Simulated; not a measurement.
Cr2O3: single-point calculation (part 1 of 2)

Cr2O3 (R-3c, 10 atoms in the cell), computed with DFT r2SCAN, scalar-relativistic, plane waves, PAW, spin-polarised.

The structure derives from an entry of the Crystallography Open Database. Figures and captions count atoms from 1; the log counts them from 0 in places.

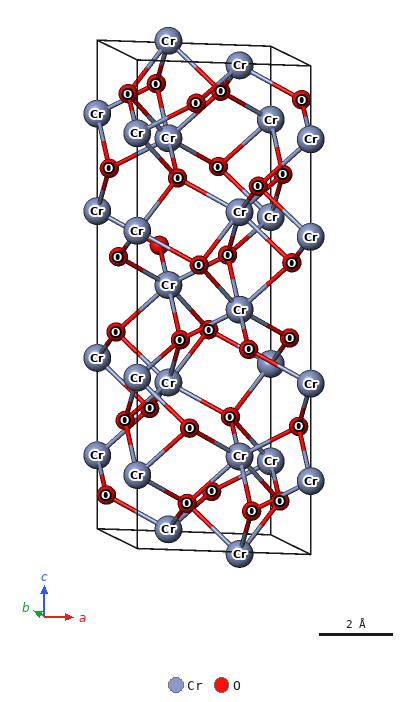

Figure 1. The input geometry (ball-and-stick view of the cell 3 times as large as that of the calculation, set on its symmetry axes, seen slightly off an axis). Near neighbours in the crystal (not all of them lie inside the picture): Cr has 6 O at 1.97 to 2.02 Å; O has 4 Cr at 1.97 to 2.02 Å.

### Results in brief

| quantity | value |
| --- | --- |
| outcome | converged |
| space group (tolerance 0.01 Å) | R-3c (167) |
| electrons treated | 92 |
| free energy | −16950.9150 eV |
| Fermi energy | 12.916 eV |
| gap on the k-point mesh | 2.31 eV |
| net moment of the cell | 0.00 μB |
| integrated absolute moment | 11.78 μB |
| pressure | −1.93 GPa |
| largest force (length of the vector) | 0.208 eV/Å |
| hardware | 4 threads of Arm Neoverse V2, 112 GiB of memory available, shared host |
| wall time | 35 s (CPU time 2.3 min) |
| peak memory | 0.89 GiB |

### Notes

Warnings of the run: no lower state was ruled out. Semilocal DFT without U tends to delocalise the d electrons of such compounds and to underestimate the gap.

### Input file
```yaml
crystal:
  lattice:
    - [2.4980048255, 1.4422237585, 4.5069451368]
    - [-2.4980048255, 1.4422237585, 4.5069451368]
    - [0.0, -2.8844475169, 4.5069451369]
  atoms:
    - { symbol: Cr, position: [0.3497256891, 0.3497256891, 0.3497256891], spin: 3.0 }
    - { symbol: Cr, position: [0.1502743109, 0.1502743109, 0.1502743109], spin: 3.0 }
    - { symbol: Cr, position: [0.6502743109, 0.6502743109, 0.6502743109], spin: -3.0 }
    - { symbol: Cr, position: [0.8497256891, 0.8497256891, 0.8497256891], spin: -3.0 }
    - { symbol: O, position: [0.5517053457, 0.9482946543, 0.25] }
    - { symbol: O, position: [0.25, 0.5517053457, 0.9482946543] }
    - { symbol: O, position: [0.9482946543, 0.25, 0.5517053457] }
    - { symbol: O, position: [0.4482946543, 0.0517053457, 0.75] }
    - { symbol: O, position: [0.75, 0.4482946543, 0.0517053457] }
    - { symbol: O, position: [0.0517053457, 0.75, 0.4482946543] }
basis:
  ecutwfc: 500
  ecutrho_ratio: 4
kpoints:
  mp_grid: { grid: [6, 6, 6] }
hamiltonian:
  xc: r2scan
scf:
  occupations: { method: gaussian, width: 0.05 }
  lower_state_search: "off"
output:
  forces: true
  stress: true
  eigenvalues: true
  populations: true
magnetization:
  spin_polarized: true
```

Launched with:
```bash
dft run input.yaml --threads 4 --pin off --max-ram 10240MiB --backend cpu --events-out ev --progress --plain --runs-dir out
```

### Output
```
Engine: dft, aarch64-unknown-linux-gnu
Pseudopotentials: kind: paw
Pseudopotential: Cr, paw, valence charge 14, recommended cutoff 500 eV (meta_gga), Cr.paw
Pseudopotential: O, paw, valence charge 6, recommended cutoff 500 eV (meta_gga), O.paw
Functional definition: r2SCAN
  parameter k0 = 0.174
  parameter k1 = 0.065
  parameter a1 = 4.9479
  exchange = r2scan_x(k0 = k0, k1 = k1, a1 = a1)
  correlation = r2scan_c
Crystal: 10 atoms, lattice volume = 97.423 Å³
Basis set: ecut = 500 eV, 2471 PW (Γ), exchange–correlation on 160×160×160 points (64 copies of the dense FFT grid, shifted against one another)
Bands: 63, of which v1, the nominal top of the filled ones, is band 46 counted from 1 (45 counted from 0)
Symmetry: 6 space group operations
Space group: R32 (ITA 155), of the structure as read, at distance tolerance 4.6e-5 Å
Magnetic group: BNS 167.106 (UNI 1336), of the structure as read, at distance tolerance 4.6e-5 Å
k-points: 32 of 216 (time reversal used)
Non-local potential: Cr, projectors of the file, l = 0: 3, l = 1: 2, l = 2: 3, l = 3: 1
Non-local potential: O, projectors of the file, l = 0: 2, l = 1: 2, l = 2: 1
PAW form: soft (Blöchl's): semilocal exchange-correlation on the pseudo side does not see the compensation charge
PAW frozen core: Cr, regenerated for the run's functional (the file was generated under x = pbe(κ = 0.804, μ = 0.2195149727645171), c = pbe(β = 0.06672455060314922))
PAW frozen core: O, regenerated for the run's functional (the file was generated under x = pbe(κ = 0.804, μ = 0.2195149727645171), c = pbe(β = 0.06672455060314922))
PAW one-centre angular grid: Cr, 590 points (default); XC on 160 Gauss nodes
PAW one-centre angular grid: O, 302 points (default); XC on 160 Gauss nodes
Initial density: superposition of atomic densities (chi_scale 0.1, normalization cell, long waves kept (reshape's long-wave potential 0.00 eV rms))
Starting moments: Σ|m| = 12 μB on 4 of 10 sites
Starting magnetic order: antiferromagnet; an inversion exchanges its spin sublattices: spin-degenerate at every k-point
Initial wavefunctions: pseudopotential atomic-orbital guess
Functional: x = r2scan, c = r2scan; τ floored in thin density (d = 2e-4 eV/Å³)
SCF iter   1: F=-16948.479524 eV  HF=-16946.750338 eV  |F-HF|=1.73e0  |Δ(HF+E_count)|=         —  Δρ=5.34e-2 (↑5.34e-2 ↓5.34e-2)  dr2=3.77e0  dr2_τ=2.54e-1  dr2_m=1.38e0  M=0.000 μB ∫|m|=11.952 μB  β_m=0.30  ethr=3.10e-3  ⟨swp⟩=5.5  Hψ=12717  notcnv=0  defer=61
Mixer restart at iter 1: flushing history
preconditioner: auto → Resta (q_TF=auto, 2.702 Å⁻¹)  ε∞=7.3  [insulator: Δε(μ)=0.784 eV  Ē_g=11.639 eV  σ=0.050 eV  W_gap=1.00  n_scr=26 (ndim 8)  ℏωp=29.1 eV  f_vac=0.000  D(μ)=0.00/eV (n_scr^D=0)  ε∞_Penn≈7.3]
spin=Collinear: Resta preconditioning applied to the charge; magnetization (m = ρ↑ − ρ↓) channel mixes plain (no charge-response kernel on spin).
spin-set hold released at iteration 1 (the charge has settled, or the pull on large starting moments outlasts its swing): the magnetisation degrees of freedom join the quasi-Newton model from the next iteration; the mixer history was flushed
SCF iter   2: F=-16950.344585 eV  HF=-16948.599368 eV  |F-HF|=1.75e0  |Δ(HF+E_count)|=    1.85e0  Δρ=3.97e-2 (↑3.97e-2 ↓3.97e-2)  dr2=1.09e0  dr2_τ=6.23e-2  dr2_m=8.96e-1  M=0.000 μB ∫|m|=12.032 μB  β_m=0.30  ethr=3.10e-3  ⟨swp⟩=2.2  Hψ=6227  notcnv=0  defer=664  κ⁻¹=1.0e0(r=1)
SCF iter   3: F=-16950.761937 eV  HF=-16950.071536 eV  |F-HF|=6.90e-1  |Δ(HF+E_count)|=    1.47e0  Δρ=2.44e-2 (↑2.44e-2 ↓2.44e-2)  dr2=3.44e-1  dr2_τ=2.82e-2  dr2_m=3.27e-1  M=0.000 μB ∫|m|=12.023 μB  β_m=0.30  ethr=1.19e-3  ⟨swp⟩=2.4  Hψ=5806  notcnv=0  defer=664  κ⁻¹=1.1e-1(r=2)
SCF iter   4: F=-16950.903141 eV  HF=-16950.874371 eV  |F-HF|=2.88e-2  |Δ(HF+E_count)|=   8.03e-1  Δρ=5.85e-3 (↑5.85e-3 ↓5.85e-3)  dr2=4.54e-2  dr2_τ=2.10e-3  dr2_m=1.06e-2  M=0.000 μB ∫|m|=11.905 μB  β_m=0.30  ethr=3.74e-4  ⟨swp⟩=2.2  Hψ=8232  notcnv=0  defer=656  κ⁻¹=2.3e-2(r=3)
SCF iter   5: F=-16950.912418 eV  HF=-16950.904626 eV  |F-HF|=7.79e-3  |Δ(HF+E_count)|=   3.03e-2  Δρ=3.41e-3 (↑3.41e-3 ↓3.41e-3)  dr2=1.07e-2  dr2_τ=3.68e-4  dr2_m=6.39e-3  M=0.000 μB ∫|m|=11.850 μB  β_m=0.30  ethr=4.94e-5  ⟨swp⟩=2.4  Hψ=7150  notcnv=0  defer=656  κ⁻¹=7.6e-4(r=4)
SCF iter   6: F=-16950.914557 eV  HF=-16950.914819 eV  |F-HF|=2.61e-4  |Δ(HF+E_count)|=   1.02e-2  Δρ=6.19e-4 (↑6.19e-4 ↓6.19e-4)  dr2=1.45e-3  dr2_τ=1.53e-5  dr2_m=8.35e-5  M=0.000 μB ∫|m|=11.786 μB  β_m=0.30  ethr=1.17e-5  ⟨swp⟩=2.0  Hψ=7010  notcnv=0  defer=656  κ⁻¹=5.2e-5(r=5)
SCF iter   7: F=-16950.914920 eV  HF=-16950.915044 eV  |F-HF|=1.24e-4  |Δ(HF+E_count)|=   2.25e-4  Δρ=4.56e-4 (↑4.56e-4 ↓4.56e-4)  dr2=5.13e-4  dr2_τ=8.46e-6  dr2_m=5.25e-5  M=0.000 μB ∫|m|=11.775 μB  β_m=0.30  ethr=1.58e-6  ⟨swp⟩=3.0  Hψ=7032  notcnv=0  defer=656  κ⁻¹=3.3e-5(r=6)
SCF iter   8: F=-16950.915024 eV  HF=-16950.914997 eV  |F-HF|=2.75e-5  |Δ(HF+E_count)|=   4.76e-5  Δρ=1.20e-4 (↑1.20e-4 ↓1.20e-4)  dr2=3.25e-5  dr2_τ=9.18e-7  dr2_m=2.72e-6  M=0.000 μB ∫|m|=11.767 μB  β_m=0.30  ethr=5.57e-7  ⟨swp⟩=2.0  Hψ=5552  notcnv=0  defer=656  κ⁻¹=3.1e-6(r=7)
SCF iter   9: F=-16950.915031 eV  HF=-16950.915016 eV  |F-HF|=1.46e-5  |Δ(HF+E_count)|=   2.00e-5  Δρ=8.64e-5 (↑8.64e-5 ↓8.64e-5)  dr2=1.40e-5  dr2_τ=4.03e-7  dr2_m=1.56e-6  M=0.000 μB ∫|m|=11.767 μB  β_m=0.30  ethr=3.54e-8  ⟨swp⟩=3.0  Hψ=6920  notcnv=0  defer=656  κ⁻¹=1.1e-6(r=8)
SCF iter  10: F=-16950.915034 eV  HF=-16950.915035 eV  |F-HF|=1.08e-6  |Δ(HF+E_count)|=   1.83e-5  Δρ=2.05e-5 (↑2.05e-5 ↓2.05e-5)  dr2=8.41e-7  dr2_τ=2.68e-8  dr2_m=1.26e-7  M=0.000 μB ∫|m|=11.768 μB  β_m=0.30  ethr=1.52e-8  ⟨swp⟩=2.0  Hψ=6320  notcnv=0  defer=656  κ⁻¹=8.4e-8(r=8)
SCF iter  11: F=-16950.915034 eV  HF=-16950.915034 eV  |F-HF|=3.35e-7  |Δ(HF+E_count)|=   1.11e-6  Δρ=1.31e-5 (↑1.31e-5 ↓1.31e-5)  dr2=3.05e-7  dr2_τ=1.05e-8  dr2_m=4.30e-8  M=0.000 μB ∫|m|=11.769 μB  β_m=0.30  ethr=9.14e-10  ⟨swp⟩=2.0  Hψ=5680  notcnv=0  defer=656  κ⁻¹=1.6e-7(r=8)
SCF iter  12: F=-16950.915034 eV  HF=-16950.915034 eV  |F-HF|=5.52e-8  |Δ(HF+E_count)|=   5.49e-7  Δρ=7.81e-6 (↑7.81e-6 ↓7.80e-6)  dr2=1.27e-7  dr2_τ=3.38e-9  dr2_m=6.70e-9  M=0.000 μB ∫|m|=11.769 μB  β_m=0.30  ethr=3.32e-10  ⟨swp⟩=2.0  Hψ=6320  notcnv=0  defer=656  κ⁻¹=1.7e-7(r=8)
SCF iter  13: F=-16950.915034 eV  HF=-16950.915034 eV  |F-HF|=3.62e-9  |Δ(HF+E_count)|=   7.26e-8  Δρ=3.92e-6 (↑3.92e-6 ↓3.92e-6)  dr2=3.14e-8  dr2_τ=8.63e-10  dr2_m=1.51e-9  M=0.000 μB ∫|m|=11.769 μB  β_m=0.30  ethr=1.09e-10  ⟨swp⟩=10.7  Hψ=14502  notcnv=0  κ⁻¹=1.5e-7(r=8)
SCF iter  14: F=-16950.915034 eV  HF=-16950.915034 eV  |F-HF|=1.17e-9  |Δ(HF+E_count)|=   1.03e-8  Δρ=1.43e-6 (↑1.43e-6 ↓1.42e-6)  dr2=4.22e-9  dr2_τ=1.30e-10  dr2_m=1.77e-10  M=0.000 μB ∫|m|=11.769 μB  ethr=3.42e-11  ⟨swp⟩=3.0  Hψ=8692  notcnv=0
SCF 1 converged in 14 iterations: F = -16950.915034 eV  dr2 = 4.22e-9
  greatest PAW one-centre occupation: 1.000 electrons in one spin orbital (limit 2), on the Cr atom at site 3 (counted from 0), in its partial waves of l = 0
```

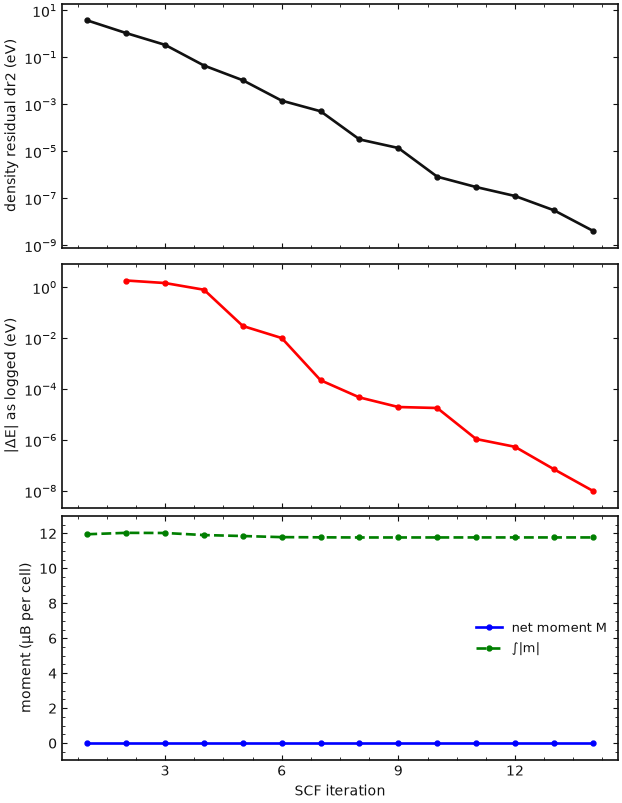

Figure 2. Convergence of the self-consistent field: density residual dr2, size of the energy change and magnetic moment against the SCF iteration. The residual falls at every step. The net moment stays at 0.0 μB per cell.

```
this state was not tested for a lower state beside it, because the mixer in use, unlike msr1, does not test its closes by its own steps (another_mixer; see scf.mixing.algorithm and scf.lower_state_search)
SCF converged after 14 iterations
Magnetization: 0.0000 μB (46.0000 up, 46.0000 down)
Absolute magnetization: 11.7836 μB (∫|ρ↑−ρ↓|, with the PAW one-centre terms)
Spin contamination: 5.8608 ħ² per cell (⟨S²⟩ above its minimum at these occupations)
Per-site moments (μB) at R_I (Å): [(2.3662105531236066, 0.8126001332526624), (2.366210553123604, 0.8126001332526626), (-2.3662105583673685, 0.8126001332526622), (-2.3662105583673716, 0.8126001332526624), (-0.015669045510712905, 0.8126001332526622), (-0.015669045510713322, 0.8126001332526624), (-0.01566904551071313, 0.8126001332526627), (0.01566904403125378, 0.8126001332526624), (0.015669044031253906, 0.8126001332526626), (0.015669044031253805, 0.8126001332526627)]
Free energy (F): -16950.915034 eV
Harris-Foulkes:  -16950.915034 eV  (|F-HF|=1.17e-9)
Internal energy: -16950.915034 eV  (E = F + TS)
E sigma→0 (E₀):  -16950.915034 eV
Fermi energy:    12.915677 eV
```
